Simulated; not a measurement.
# What a change does: single-point calculation on MgO

System: MgO (Pm-3m, 2 atoms in the cell).
Method of run 1: DFT PBE, scalar-relativistic, plane waves, PAW, no spin polarisation.

The structure derives from an entry of the Crystallography Open Database. Text and figures count atoms from 1; the logs count them from 0 in places.

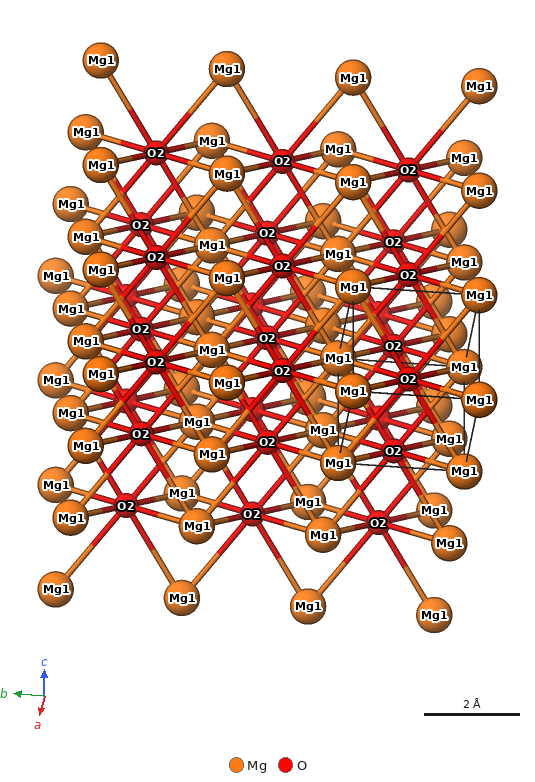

The structure (ball-and-stick view of the cell of the calculation, set on other vectors, repeated 3 × 3 × 3, seen at an oblique angle; atoms are numbered from 1 in the order of the input). Near neighbours in the crystal (not all of them lie inside the picture): Mg has 8 O at 2.33 Å; O has 8 Mg at 2.33 Å.

**Input, run 1**
```yaml
crystal:
  lattice:
    - [-0.8967068099, 1.7934136198, 1.7934136198]
    - [1.7934136198, -0.8967068099, 1.7934136198]
    - [1.7934136198, 1.7934136198, -0.8967068099]
  atoms:
    - { symbol: Mg, position: [0.0, 0.0, 0.0] }
    - { symbol: O, position: [0.5, 0.5, 0.5] }
basis:
  ecutwfc: 420
kpoints:
  mp_grid: { grid: [10, 10, 10] }
hamiltonian:
  xc: pbe
scf:
  occupations: { method: gaussian, width: 0.05 }
output:
  forces: true
  stress: true
  eigenvalues: true
```

Command:
```bash
dft run input.yaml --threads 1 --pin off --max-ram 2560MiB --backend cpu --events-out ev --progress --plain --runs-dir out
```

Hardware: 1 thread of Intel Xeon (Sapphire Rapids), 32 GiB of memory available, shared host.

**Output, shortened to warnings, some set-up lines, iterations and results (run 1)**
```
Basis set: ecut = 420 eV, 389 PW (Γ), exchange–correlation on 36×36×36 points (8 copies of the dense FFT grid, shifted against one another)
Symmetry: 48 space group operations
k-points: 56 of 1000
Initial density: superposition of atomic densities (neutral atoms: chi_scale 0, normalization atom), corrected by the library's trained network
[...]
SCF iter   1: F=—  HF=-2492.626762 eV  |F-HF|=—  |Δ(HF+E_count)|=         —  Δρ=1.35e-3  dr2=2.32e-4  ethr=1.77e-3  ⟨swp⟩=5.7  Hψ=3909  notcnv=0
SCF iter   2: F=—  HF=-2492.626726 eV  |F-HF|=—  |Δ(HF+E_count)|=   3.63e-5  Δρ=1.33e-3  dr2=3.18e-4  ethr=1.45e-6  ⟨swp⟩=3.2  Hψ=1633  notcnv=0
SCF iter   3: F=—  HF=-2492.626720 eV  |F-HF|=—  |Δ(HF+E_count)|=   5.80e-6  Δρ=6.33e-4  dr2=7.41e-5  ethr=1.45e-6  ⟨swp⟩=1.8  Hψ=763  notcnv=0
SCF iter   4: F=—  HF=-2492.626762 eV  |F-HF|=—  |Δ(HF+E_count)|=   4.15e-5  Δρ=9.67e-5  dr2=8.60e-7  ethr=4.63e-7  ⟨swp⟩=2.0  Hψ=846  notcnv=0
SCF iter   5: F=—  HF=-2492.626761 eV  |F-HF|=—  |Δ(HF+E_count)|=   1.04e-7  Δρ=4.12e-5  dr2=2.54e-7  ethr=5.38e-9  ⟨swp⟩=1.5  Hψ=759  notcnv=0
SCF iter   6: F=-2492.626761 eV  HF=-2492.626761 eV  |F-HF|=3.34e-8  |Δ(HF+E_count)|=   6.36e-8  Δρ=1.59e-5  dr2=3.92e-8  ethr=6.25e-10  ⟨swp⟩=4.4  Hψ=2251  notcnv=0
SCF 1 converged in 6 iterations: F = -2492.626761 eV  dr2 = 3.92e-8
SCF converged after 6 iterations
Free energy (F): -2492.626761 eV
Harris-Foulkes:  -2492.626761 eV  (|F-HF|=3.34e-8)
Internal energy: -2492.626761 eV  (E = F + TS)
E sigma→0 (E₀):  -2492.626761 eV
Fermi energy:    10.183721 eV
--- Per-component energies (eV) ---
  E_band       = -301.857135
  E_kinetic    = 253.194713
  E_local      = -1586.668376  (includes V_loc(G=0)·N_el)
  E_nonlocal   = 142.780651
  E_hartree    = 543.133375
  E_xc         = -104.487200
  E_vxc        = -133.860448  (∫ρ·V_xc dr)
  E_paw        = -450.279971  (= ΣΔE_a)
  E_vpaw       = -63.569918  (= ΣTr[D̂ρ^β])
  E_aug_tail   = 0.002470  (compensation charges beyond the density's cutoff)
  E_ewald      = -1290.302424
  E_smearing   = -0.000000  (= −TS)
  E_closure    = 0.000000  (closes the sum)
  Σ components = -2492.626761   (vs F -2492.626761, Δ=0.00e0)
--- Forces (eV/Å), atoms counted from 1 ---
  atom   1  Mg    -0.00000000    -0.00000000     0.00000000
  atom   2  O      0.00000000     0.00000000     0.00000000
  max |Σ_I F_I| component: 4.91e-30 eV/Å
--- Stress (GPa, compression-positive) ---
       -4.389437       0.000000       0.000000
        0.000000      -4.389437       0.000000
        0.000000       0.000000      -4.389437
  P = ⅓ Tr σ = -4.3894 GPa (-43.894 kbar)
```

For run 2 the input was changed thus:
```diff
-  mp_grid: { grid: [10, 10, 10] }
+  mp_grid: { grid: [10, 9, 11] }
+  max_iter: 75
```

Predict how the results change.

The free energy of run 2 is 0.05 meV per atom lower, which comes mainly from the change of mesh; a solver setting shouldn't move a converged energy. The number of SCF iterations is the same. The irreducible k-points go from 56 to 180.

**Output, shortened to warnings, some set-up lines, iterations and results (run 2)**
```
Warning: crystal.symmetry: narrowed to the stabiliser of the k-point mesh — unitary ops 48 → 8; excluded 40 operations that carry a point of the 10×9×11 mesh (shift [0, 0, 0]) off the mesh (the run samples exactly the mesh kpoints.mp_grid names, as under crystal.symmetry.detect: false, and its converged state has the mesh's symmetry, not the crystal's; ε∞, the Born charges and the force constants …
Basis set: ecut = 420 eV, 389 PW (Γ), exchange–correlation on 36×36×36 points (8 copies of the dense FFT grid, shifted against one another)
Symmetry: 8 space group operations
k-points: 180 of 990
Initial density: superposition of atomic densities (neutral atoms: chi_scale 0, normalization atom), corrected by the library's trained network
[...]
SCF iter   1: F=—  HF=-2492.626795 eV  |F-HF|=—  |Δ(HF+E_count)|=         —  Δρ=1.36e-3  dr2=2.40e-4  ethr=1.77e-3  ⟨swp⟩=5.7  Hψ=12522  notcnv=0
SCF iter   2: F=—  HF=-2492.626819 eV  |F-HF|=—  |Δ(HF+E_count)|=   2.40e-5  Δρ=1.30e-3  dr2=3.07e-4  ethr=1.50e-6  ⟨swp⟩=3.1  Hψ=5253  notcnv=0
SCF iter   3: F=—  HF=-2492.626815 eV  |F-HF|=—  |Δ(HF+E_count)|=   3.28e-6  Δρ=6.02e-4  dr2=6.66e-5  ethr=1.50e-6  ⟨swp⟩=1.9  Hψ=2478  notcnv=0
SCF iter   4: F=—  HF=-2492.626857 eV  |F-HF|=—  |Δ(HF+E_count)|=   4.12e-5  Δρ=9.50e-5  dr2=7.75e-7  ethr=4.16e-7  ⟨swp⟩=2.0  Hψ=2709  notcnv=0
SCF iter   5: F=—  HF=-2492.626856 eV  |F-HF|=—  |Δ(HF+E_count)|=   6.83e-8  Δρ=3.65e-5  dr2=1.98e-7  ethr=4.84e-9  ⟨swp⟩=1.8  Hψ=2666  notcnv=0
SCF iter   6: F=-2492.626856 eV  HF=-2492.626856 eV  |F-HF|=2.15e-8  |Δ(HF+E_count)|=   4.93e-8  Δρ=1.26e-5  dr2=2.52e-8  ethr=6.25e-10  ⟨swp⟩=4.3  Hψ=7091  notcnv=0
SCF 1 converged in 6 iterations: F = -2492.626856 eV  dr2 = 2.52e-8
SCF converged after 6 iterations
Free energy (F): -2492.626856 eV
Harris-Foulkes:  -2492.626856 eV  (|F-HF|=2.15e-8)
Internal energy: -2492.626856 eV  (E = F + TS)
E sigma→0 (E₀):  -2492.626856 eV
Fermi energy:    10.178091 eV
--- Per-component energies (eV) ---
  E_band       = -301.856760
  E_kinetic    = 253.192166
  E_local      = -1586.667600  (includes V_loc(G=0)·N_el)
  E_nonlocal   = 142.782514
  E_hartree    = 543.133063
  E_xc         = -104.486536
  E_vxc        = -133.859593  (∫ρ·V_xc dr)
  E_paw        = -450.280509  (= ΣΔE_a)
  E_vpaw       = -63.570461  (= ΣTr[D̂ρ^β])
  E_aug_tail   = 0.002470  (compensation charges beyond the density's cutoff)
  E_ewald      = -1290.302424
  E_smearing   = -0.000000  (= −TS)
  E_closure    = 0.000000  (closes the sum)
  Σ components = -2492.626856   (vs F -2492.626856, Δ=0.00e0)
--- Forces (eV/Å), atoms counted from 1 ---
  atom   1  Mg     0.00000000     0.00000000    -0.00000000
  atom   2  O     -0.00000000     0.00000000     0.00000000
  max |Σ_I F_I| component: 3.25e-30 eV/Å
--- Stress (GPa, compression-positive) ---
       -4.388079      -0.000825       0.001025
       -0.000825      -4.388692      -0.000201
        0.001025      -0.000201      -4.387767
  P = ⅓ Tr σ = -4.3882 GPa (-43.882 kbar)
```

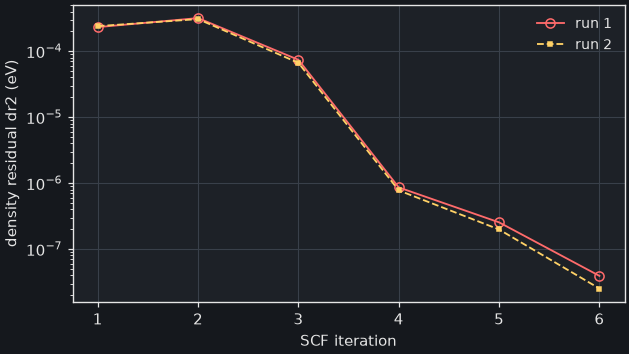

Convergence of the two runs: density residual dr2 against the SCF iteration. Run 1 takes 6 iterations in all, and run 2 takes 6.

**The two runs side by side**

| quantity | run 1 | run 2 |
| --- | --- | --- |
| outcome | converged | converged |
| free energy per atom (eV) | −1246.3134 | −1246.3134 |
| gap on the mesh (eV) | 1.98 | 1.99 |
| pressure (GPa) | −4.39 | −4.39 |
| largest force (eV/Å) | 0.000 | 0.000 |
| SCF iterations | 6 | 6 |
| irreducible k-points | 56 | 180 |
| plane waves at Γ | 389 | 389 |
| wall time (shared host) | 0.63 s | 1.5 s |

For run 2: This input holds a deliberate fault: a mesh that breaks the symmetry (`kpoints.mp_grid.grid`). It hardly changed the energy here: the run converged to that of the sound run within 1 meV per atom. Warnings: the k-point mesh lowers the symmetry that the run can use.
